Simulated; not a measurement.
## Run report: SnS, field-gradient calculation

SnS (Fm-3m, 2 atoms in the cell), computed with DFT, PBE, PAW with the program's default frozen-core files, scalar-relativistic, no spin polarisation.

The structure derives from an entry of the Crystallography Open Database. It belongs to a series of runs on one base structure; here: volume scaled by 0.99, PAW files. Figures and captions count atoms from 1; the log counts them from 0 in places.

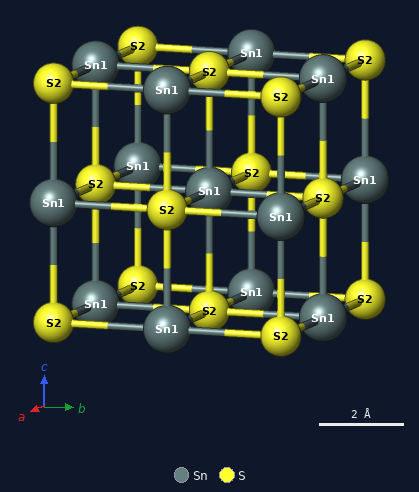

Figure 1. The structure as given in the input (ball-and-stick view of the cell 4 times as large as that of the calculation, set on its symmetry axes, seen slightly off an axis; atoms are numbered from 1 in the order of the input). Near neighbours in the crystal (not all of them lie inside the picture): Sn has 6 S at 2.89 Å; S has 6 Sn at 2.89 Å.

Key numbers

- outcome: converged
- space group (tolerance 0.01 Å): Fm-3m (225)
- electrons treated: 20
- free energy: −6927.0885 eV
- Fermi energy: 9.080 eV
- pressure: 2.03 GPa
- field gradient V_zz (10²¹ V/m²): zero at all sites
- largest force (length of the vector): under 0.001 eV/Å
- hardware: 1 thread of Intel Xeon (Sapphire Rapids), 64 GiB of memory available, shared host
- wall time: 2.7 s
- peak memory: 0.43 GiB

Notes

Warnings of the run: the field gradients leave out spin–orbit coupling.

Input
```yaml
crystal:
  lattice:
    - [0.0, 2.8903009309, 2.8903009309]
    - [2.8903009309, 0.0, 2.8903009309]
    - [2.8903009309, 2.8903009309, 0.0]
  atoms:
    - { symbol: Sn, position: [0.5, 0.5, 0.5] }
    - { symbol: S, position: [0.0, 0.0, 0.0] }
kpoints:
  mp_grid: { grid: [9, 9, 9] }
scf:
  occupations: { method: fermi_dirac, width: 0.03 }
hamiltonian:
  xc: pbe
  pseudopotentials: { kind: paw }
output:
  forces: true
  stress: true
  eigenvalues: true
  efg: { contact_densities: true }
  write_density: true
  write_potential: true
  elf: true
  volumetric_format: npy
```

Launched with:
```bash
dft run input.yaml --threads 1 --pin off --max-ram 3072MiB --backend cpu --events-out ev --progress --plain --runs-dir out
```

The program's output
```
Sn: output.efg is read without spin–orbit coupling, which moves field gradients at and beside such atoms by some per cent and up to a factor of two; PAW files take it under magnetization.noncollinear and magnetization.spin_orbit
Engine: dft, x86_64-unknown-linux-gnu
Pseudopotentials: kind: paw
Pseudopotential: Sn, paw, valence charge 14, recommended cutoff 420 eV (normal), Sn.paw
Pseudopotential: S, paw, valence charge 6, recommended cutoff 420 eV (normal), S.paw
Functional definition: PBE
  parameter kappa = 0.804
  parameter beta = 0.06672455060314922
  exchange = pbe_x(kappa = kappa, mu = beta*pi^2/3)
  correlation = pbe_c(beta = beta)
Crystal: 2 atoms, lattice volume = 48.290 Å³
Basis set: ecut = 420 eV, 941 PW (Γ), exchange–correlation on 60×60×60 points (8 copies of the dense FFT grid, shifted against one another)
Bands: 14, of which v1, the nominal top of the filled ones, is band 10 counted from 1 (9 counted from 0)
Symmetry: 48 space group operations
Space group: Fm-3m (ITA 225), of the structure as read, at distance tolerance 3.6e-5 Å
k-points: 35 of 729
Non-local potential: Sn, projectors of the file, l = 0: 2, l = 1: 2, l = 2: 2, l = 3: 2
Non-local potential: S, projectors of the file, l = 0: 2, l = 1: 2, l = 2: 2
PAW form: soft (Blöchl's): semilocal exchange-correlation on the pseudo side does not see the compensation charge
PAW one-centre angular grid: Sn, 590 points (default); XC on 64 Gauss nodes
PAW one-centre angular grid: S, 110 points (default); XC on 64 Gauss nodes
Initial density: superposition of atomic densities (neutral atoms: chi_scale 0, normalization atom), corrected by the library's trained network
Initial wavefunctions: pseudopotential atomic-orbital guess
Functional: x = pbe(κ = 0.804, μ = 0.2195149727645171), c = pbe(β = 0.06672455060314922)
SCF iter   1: F=—  HF=-6927.089694 eV  |F-HF|=—  |Δ(HF+E_count)|=         —  Δρ=6.06e-4  dr2=1.64e-4  ethr=1.77e-3  ⟨swp⟩=6.1  Hψ=2915  notcnv=0
preconditioner: auto → none  [insulator: Δε(μ)=0.735 eV  Ē_g=17.613 eV  σ=0.030 eV  W_gap=1.00  n_scr=14 (ndim 8)  ℏωp=23.9 eV  f_vac=0.000  D(μ)=0.00/eV (n_scr^D=0)  ε∞_Penn≈2.8]
SCF iter   2: F=—  HF=-6927.088481 eV  |F-HF|=—  |Δ(HF+E_count)|=   1.21e-3  Δρ=4.64e-4  dr2=9.69e-5  ethr=8.22e-7  ⟨swp⟩=3.0  Hψ=1222  notcnv=0
SCF iter   3: F=—  HF=-6927.088496 eV  |F-HF|=—  |Δ(HF+E_count)|=   1.51e-5  Δρ=1.79e-4  dr2=1.55e-5  ethr=4.85e-7  ⟨swp⟩=2.1  Hψ=792  notcnv=0
SCF iter   4: F=—  HF=-6927.088509 eV  |F-HF|=—  |Δ(HF+E_count)|=   1.30e-5  Δρ=5.18e-5  dr2=1.37e-6  ethr=7.76e-8  ⟨swp⟩=3.0  Hψ=842  notcnv=0
SCF iter   5: F=—  HF=-6927.088509 eV  |F-HF|=—  |Δ(HF+E_count)|=   9.90e-8  Δρ=2.38e-5  dr2=3.13e-7  ethr=6.83e-9  ⟨swp⟩=2.6  Hψ=865  notcnv=0
SCF iter   6: F=-6927.088509 eV  HF=-6927.088509 eV  |F-HF|=4.47e-8  |Δ(HF+E_count)|=   1.76e-7  Δρ=7.86e-6  dr2=3.52e-8  ethr=5.00e-10  ⟨swp⟩=8.8  Hψ=3229  notcnv=0
SCF 1 converged in 6 iterations: F = -6927.088509 eV  dr2 = 3.52e-8
  greatest PAW one-centre occupation: 0.992 electrons in one spin orbital (limit 2), on the Sn atom at site 0 (counted from 0), in its partial waves of l = 2
```

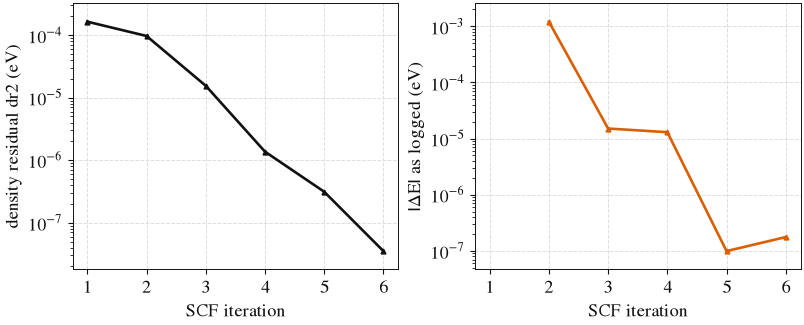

Figure 2. Convergence of the self-consistent field: density residual dr2 and size of the energy change against the SCF iteration. The residual falls at every step.

```
SCF converged after 6 iterations
Free energy (F): -6927.088509 eV
Harris-Foulkes:  -6927.088509 eV  (|F-HF|=4.47e-8)
Internal energy: -6927.088509 eV  (E = F + TS)
E sigma→0 (E₀):  -6927.088509 eV
Entropy (-TS):   -0.000000 eV (-0.000 meV/atom)
Fermi energy:    9.079902 eV
--- Per-component energies (eV) ---
  E_band       = -98.252034
  E_kinetic    = 291.469581
  E_local      = -1048.777868  (includes V_loc(G=0)·N_el)
  E_nonlocal   = -4.343218
  E_hartree    = 600.587956
  E_xc         = -480.728201
  E_vxc        = -184.354700  (∫ρ·V_xc dr)
  E_paw        = -4732.435360  (= ΣΔE_a)
  E_vpaw       = -353.412601  (= ΣTr[D̂ρ^β])
  E_aug_tail   = 0.000001  (compensation charges beyond the density's cutoff)
  E_ewald      = -1552.861401
  E_smearing   = -0.000000  (= −TS)
  E_closure    = -0.000000  (closes the sum)
  Σ components = -6927.088509   (vs F -6927.088509, Δ=0.00e0)
--- Forces (eV/Å), atoms counted from 1 ---
  atom   1  Sn     0.00000000    -0.00000000     0.00000000
  atom   2  S     -0.00000000     0.00000000    -0.00000000
  max |Σ_I F_I| component: 6.49e-29 eV/Å
--- Stress (GPa, compression-positive) ---
        2.032133      -0.000000      -0.000000
       -0.000000       2.032133       0.000000
       -0.000000      -0.000000       2.032133
  P = ⅓ Tr σ = 2.0321 GPa (20.321 kbar)
--- PAW observables at the nuclei: V_zz in 10²¹ V/m², potentials from the cell's mean, atoms counted from 1 ---
  atom   1  Sn V_zz =    +0.000000   η = 0.0000   by run symmetry: forbidden
            electrostatic potential = -8171.476445 V   contact ρ = 1236493.853705 e/Å³
  atom   2  S  V_zz =    +0.000000   η = 0.0000   by run symmetry: forbidden
            electrostatic potential = -1635.340960 V   contact ρ = 19771.828482 e/Å³
--- Band table (eV; the first three rows and the last of 35) ---
  k-point 0: bands = ["-12.8342", "-12.8342", "-12.8342", "-12.8256", "-12.8256", "-5.2760", "4.0318", "6.1838", "6.1838", "6.1838", "13.6857", "13.6857", "13.6857", "14.7291"]
  k-point 1: bands = ["-12.8337", "-12.8329", "-12.8329", "-12.8259", "-12.8259", "-5.1745", "3.4065", "6.1984", "6.1984", "6.7130", "12.7446", "12.9257", "12.9257", "14.9127"]
  k-point 2: bands = ["-12.8333", "-12.8333", "-12.8327", "-12.8228", "-12.8228", "-4.8906", "2.2935", "6.2462", "6.2462", "7.5471", "11.4307", "11.7698", "11.7698", "15.1277"]
  k-point 34: bands = ["-12.8532", "-12.8292", "-12.8251", "-12.8208", "-12.8076", "-3.7886", "1.6953", "3.8467", "3.8890", "7.6400", "10.6363", "13.0385", "13.3399", "16.0221"]
```

File v_z.tsv
```
# z_ang	v_es[eV]	v_tot[eV]
# format = dft-planar-average/11
# xc	pbe
# density_cutoff_ev	1680
# datasets	Sn=:simpson_from_first_knot:soft	S=:simpson_from_first_knot:soft
# lattice	0.000000000	2.890300931	2.890300931
# lattice	2.890300931	0.000000000	2.890300931
# lattice	2.890300931	2.890300931	0.000000000
# sites	2
# site	50	2.890300931	2.890300931	2.890300931
# site	16	0.000000000	0.000000000	0.000000000
0.000000	4.708470e0	-5.407401e0
0.136250	4.738458e0	-5.333569e0
0.272500	4.844957e0	-5.105235e0
0.408750	5.076832e0	-4.702896e0
0.545000	5.483494e0	-4.133914e0
0.681250	6.002395e0	-3.506747e0
0.817501	6.398269e0	-3.042458e0
0.953751	6.479288e0	-2.922446e0
1.090001	6.287077e0	-3.152762e0
1.226251	6.057938e0	-3.540430e0
1.362501	6.038882e0	-3.833771e0
1.498751	6.309464e0	-3.915092e0
1.635001	6.797726e0	-3.798642e0
1.771251	7.345925e0	-3.578312e0
1.907501	7.771302e0	-3.378061e0
2.043751	7.931093e0	-3.298294e0
2.180001	7.771302e0	-3.378061e0
2.316252	7.345925e0	-3.578312e0
2.452502	6.797726e0	-3.798642e0
2.588752	6.309464e0	-3.915092e0
2.725002	6.038882e0	-3.833771e0
2.861252	6.057938e0	-3.540430e0
2.997502	6.287077e0	-3.152762e0
3.133752	6.479288e0	-2.922446e0
3.270002	6.398269e0	-3.042458e0
3.406252	6.002395e0	-3.506747e0
3.542502	5.483494e0	-4.133914e0
3.678752	5.076832e0	-4.702896e0
3.815003	4.844957e0	-5.105235e0
3.951253	4.738458e0	-5.333569e0
```

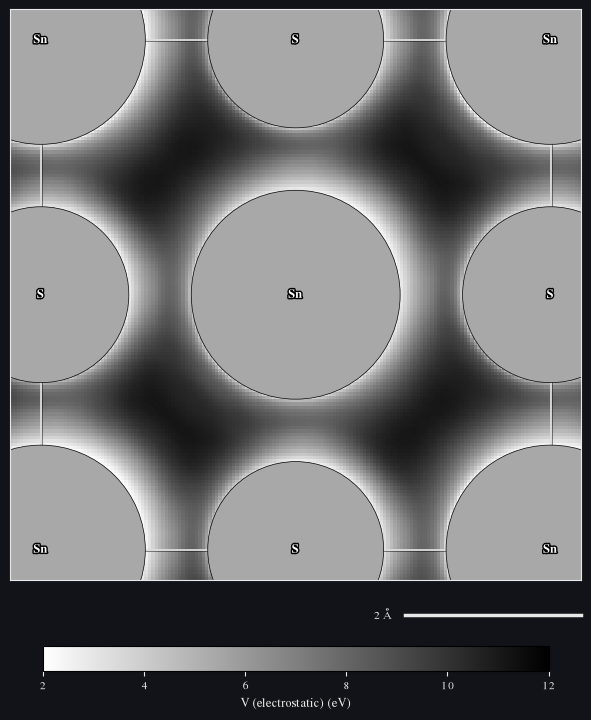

Figure 3. Electrostatic potential (local pseudopotential plus Hartree) felt by an electron on the (010) plane of the conventional cell. Grey discs, where drawn, cover atomic cores. Outside the cores the potential energy rises away from the atoms and is highest about 1.9 Å from the nearest atoms; outside the discs it spans about 9 eV, and its zero is arbitrary. The fields are those of the smooth PAW valence density.
